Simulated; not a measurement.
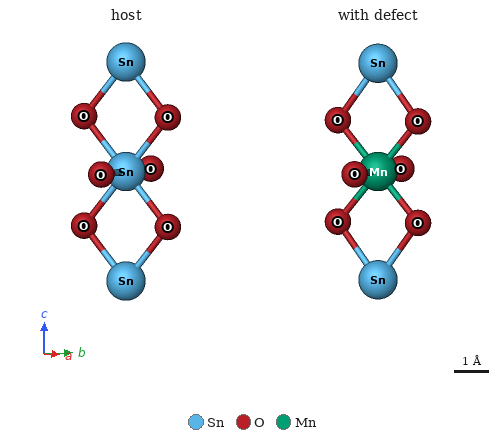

Left: perfect SnO2. Right: the same region with one point defect, after relaxing the atoms in a supercell of 48 sites. The picture is a ball-and-stick view of the atoms within 3.3 Å of one point, seen from a free direction.

Method: DFT PBE, scalar-relativistic, plane waves, PAW. Set-up: plane-wave cutoff 420 eV; k-point mesh 2 × 2 × 2; occupations gaussian; smearing width 0.01 eV; mesh shifted by (0.5, 0.5, 0.5); collinear spin. The cell is small and the k-mesh coarse, so the numbers are rough. The axes drawn are those of the host's conventional cell.

Which defect is it?

Answer. A tin atom is replaced by manganese.

The charge state of the cell is 0.

What does the relaxation do around it?

Answer. In the host the Sn atom has 6 O at 2.09 Å; the Mn atom ends with 6 O at 1.96 to 1.98 Å. Of the host's atoms, an oxygen atom moves furthest from its site, by 0.13 Å. The cell's net moment is 3.00 μB. Relaxing the atoms from the host's sites lowers the energy by 0.67 eV. At a tolerance of 0.02 Å the relaxed supercell has space group Fmmm.

Wall-clock times with 48 atoms in the input, where recorded: PBE single point, 5.1 s on 4 threads of Intel Xeon 6975P-C (Granite Rapids); PBE relaxation, 7 min on 4 threads of Arm Neoverse N1. The times give a sense of scale, and aren't a controlled comparison. The machines were shared, and the program was a development build.
